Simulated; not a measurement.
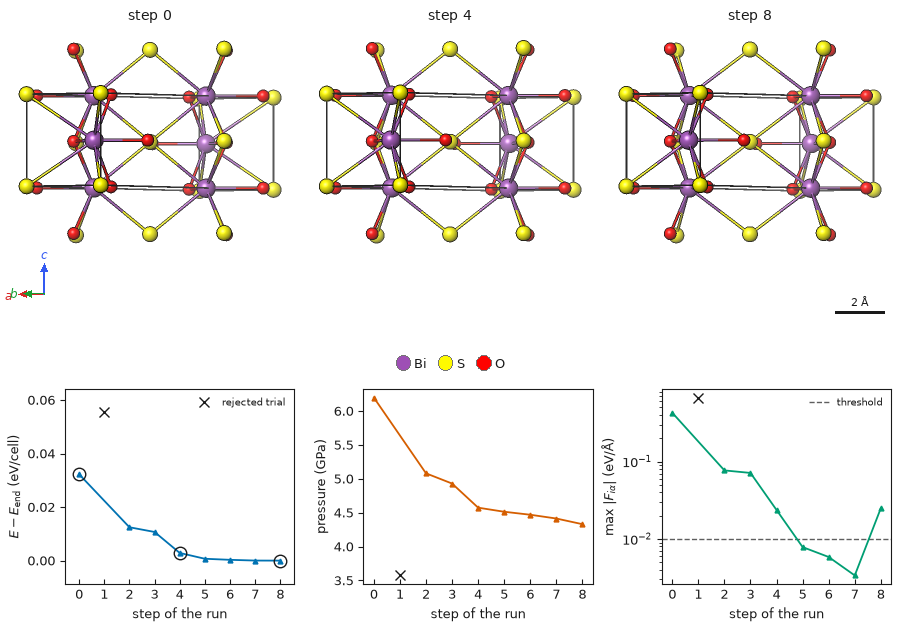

Frames of a relaxation of crystalline Bi$_{2}$SO$_{2}$ (set up in Pnnm), marked on the history of the run. A ball-and-stick model of the cell of the calculation, seen from a free direction.

Case: volume × 0.94, shape and atoms relaxed.

The calculation used DFT r2SCAN, scalar-relativistic, plane waves, PAW. (plane-wave cutoff 500 eV; k-point mesh 8 × 4 × 8; occupations gaussian; smearing width 0.02 eV; no spin polarisation; cell relaxed at fixed volume; force threshold 0.01 eV/Å; at most 30 steps)

Describe the path.

The run was cut off at its time limit before the relaxation converged, so the last structure is only a point on the way. The energy falls by 32.3 meV per cell of the calculation in 7 accepted moves (8 points after the start). Largest force component: 0.43 eV/Å at the start, 0.025 eV/Å at the end. The pressure goes from 6.20 to 4.33 GPa. The line search rejected the trial step at point 1 of the run, counted from 0. The largest moves relative to the cell, 0.26 Å, are those of Bi atoms. By element the largest moves are Bi 0.26 Å, O 0.18 Å. S stays in place. The drawn cell changes at constant volume: a 3.816 → 3.793 Å (−0.6 %), b 11.757 → 11.798 Å (+0.3 %), c 3.784 → 3.793 Å (+0.2 %). Some distances before and after: Bi–S 3.356 → 3.185 Å, Bi–S 3.003 → 3.140 Å, Bi–O 2.205 → 2.275 Å, Bi–O 2.355 → 2.295 Å. Among the angles between lasting bonds that change: S–Bi–O 148.9° → 143.3°, S–Bi–O 82.8° → 78.9°, S–Bi–S 78.1° → 74.3°. The space group stays Pnnm (No. 58). From step 0 to 4: Bi atoms move most (0.14 Å), energy −29.4 meV per cell of the calculation. From step 4 to 8: Bi atoms move most (0.11 Å), energy −2.9 meV per cell of the calculation.

```csv
step,"E − E(0), meV/atom","largest force component, eV/Å","pressure, GPa",note
0,0.00,0.4265,6.20,
1,2.31,0.6690,3.57,rejected
2,-1.98,0.0768,5.08,
3,-2.16,0.0713,4.93,
4,-2.94,0.0237,4.57,
5,-3.16,0.0079,4.51,
6,-3.20,0.0059,4.47,
7,-3.22,0.0034,4.41,
8,-3.23,0.0250,4.33,
```

Run time: the r2SCAN fixed-volume relaxation behind this (10 atoms in its input) was stopped at its time limit after 4.2 min of wall time on 2 threads of Intel Xeon 6975P-C (Granite Rapids), with a peak memory of 1.2 GiB. Launch command: `dft run input.yaml --threads 2 --pin off --max-ram 5120MiB --backend cpu --events-out ev --progress --plain --runs-dir out`. The host was shared, and the program was a development build.
